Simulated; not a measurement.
System: fluorite-type CaF2, space group Fm-3m, 3 atoms in the primitive cell. The cell is scaled uniformly. Computed with an electronic-structure code: PBEsol, all-electron LAPW, no spin polarisation, no spin-orbit coupling, 8×8×8 k mesh, Fermi-Dirac smearing of 0.05 eV.

At a = 5.462 Å the lowest conduction levels at the points plotted lie 7.11 eV (Γ), 8.03 eV (X), 8.29 eV (K) and 8.36 eV (W) above the valence top at X.

Question: How does each level move from a = 5.350 Å to a = 5.569 Å?

Answer: Γ falls by 0.69 eV, X falls by 0.32 eV, K falls by 0.35 eV and W falls by 0.36 eV. Straight lines against ln V have slopes of −5.7 eV at Γ, −2.7 eV at X, −2.9 eV at K and −3.0 eV at W. The lowest is the one at Γ, over the whole range, so among these points the gap stays indirect.

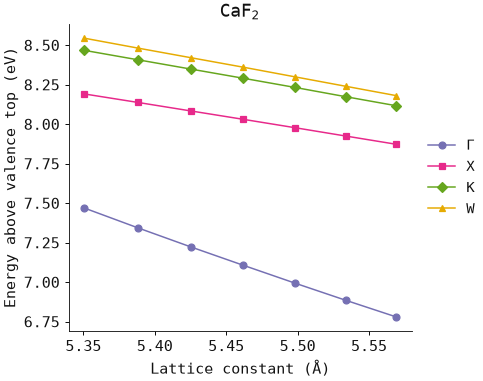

Lowest conduction level at each named k point, counted from the valence-band top at X.

| cell | Γ (eV) | X (eV) | K (eV) | W (eV) | pressure (GPa) |
| --- | --- | --- | --- | --- | --- |
| a = 5.350 Å | 7.47 | 8.19 | 8.47 | 8.54 | 3.7 |
| a = 5.388 Å | 7.34 | 8.14 | 8.41 | 8.48 | 1.6 |
| a = 5.425 Å | 7.22 | 8.08 | 8.35 | 8.42 | −0.2 |
| a = 5.462 Å | 7.11 | 8.03 | 8.29 | 8.36 | −1.9 |
| a = 5.498 Å | 6.99 | 7.98 | 8.23 | 8.30 | −3.4 |
| a = 5.534 Å | 6.88 | 7.92 | 8.17 | 8.24 | −4.7 |
| a = 5.569 Å | 6.78 | 7.87 | 8.12 | 8.18 | −5.8 |

LDA, GGA and most meta-GGA functionals understate gaps.

Time and hardware: 7 timed runs behind this (PBEsol single point; inputs of 3 atoms) took 3 to 3.2 s of wall time each (median 3 s), on 2 threads of Arm Neoverse V2. Launch command: `dft run input.yaml --threads 2 --pin off --max-ram 8192MiB --backend cpu --events-out ev --progress --plain --runs-dir out`. The hosts were shared, and the program was a development build.
